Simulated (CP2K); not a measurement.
System: MoS2, space group P6_3/mmc, 6 atoms in the cell.

```cif
data_structure
_symmetry_space_group_name_H-M 'P 1'
_symmetry_Int_Tables_number 1
_cell_length_a 3.1690
_cell_length_b 3.1690
_cell_length_c 12.3240
_cell_angle_alpha 90.000
_cell_angle_beta 90.000
_cell_angle_gamma 120.000
_cell_volume 107.18
loop_
_atom_site_label
_atom_site_type_symbol
_atom_site_fract_x
_atom_site_fract_y
_atom_site_fract_z
_atom_site_occupancy
Mo1 Mo 0.66667 0.33333 0.75000 1
Mo2 Mo 0.33333 0.66667 0.25000 1
S1 S 0.66667 0.33333 0.37700 1
S2 S 0.33333 0.66667 0.87700 1
S3 S 0.66667 0.33333 0.12300 1
S4 S 0.33333 0.66667 0.62300 1
```

CP2K 2026.2; LDA, POTENTIAL_UZH Mo GTH-PBE-q14, S GTH-PBE-q6; DZVP-MOLOPT-PBE-GTH basis, no spin polarisation, no spin-orbit coupling, 10×10×3 k mesh, Fermi-Dirac smearing of 0.05 eV.

Predict the main features of the band structure. The path is Γ–M–K–Γ–A–L–H–A|L–M|K–H.

The bands leave a gap. The gap along this path is 0.85 eV and indirect, from the valence-band top at Γ to the conduction-band bottom between K and Γ; the smallest direct gap is 1.69 eV, at K. The top valence level at Γ is a single band, not degenerate (spin aside). The top valence band spans 1.7 eV and the lowest conduction band 1.2 eV. The direct gaps are 2.37 eV at A, 1.79 eV at H and 2.97 eV at M.

The potentials were made for another functional. The basis of atomic orbitals isn't converged, which shifts gaps and empty levels. Spin-orbit coupling is left out, which matters for Mo. LDA, GGA and most meta-GGA functionals understate gaps.

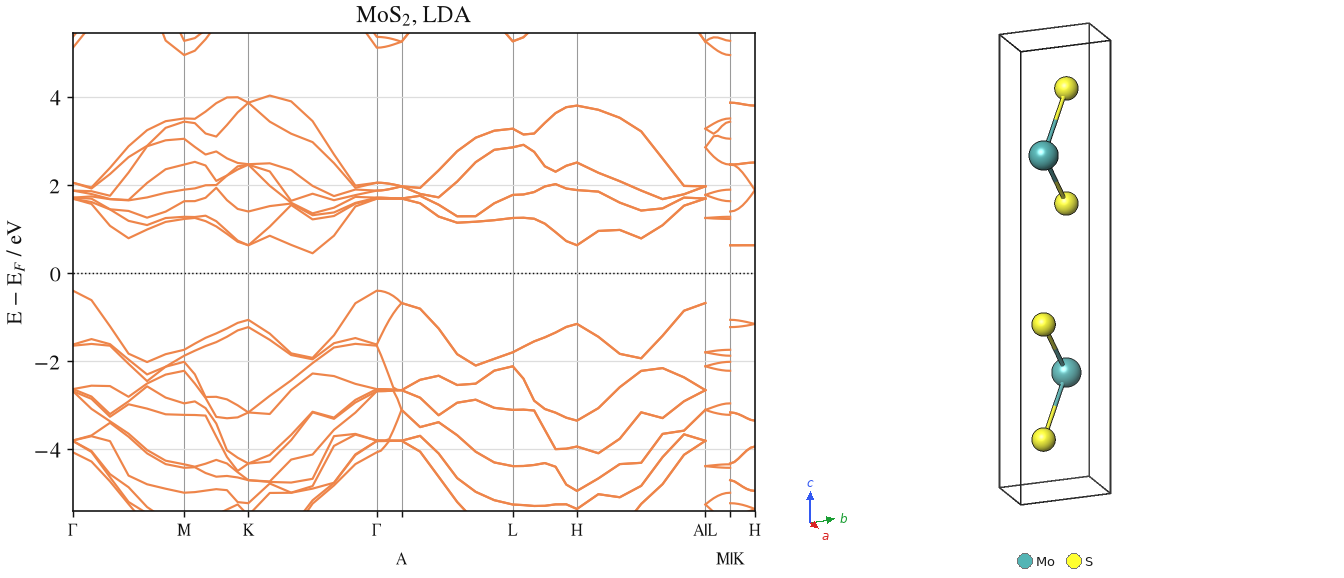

Band structure, beside the structure. Energies are counted from the Fermi level. The path has few k points, so lines between them are rough.

The LDA band structure behind this (6 atoms in its input) took 21 s (wall time) on 4 MPI ranks of Arm Neoverse V1. Launch command: `OMP_NUM_THREADS=1 mpirun -n 4 cp2k.psmp -i mos2_bands.inp -o mos2_bands.out`. The host was shared, so the time is rough.
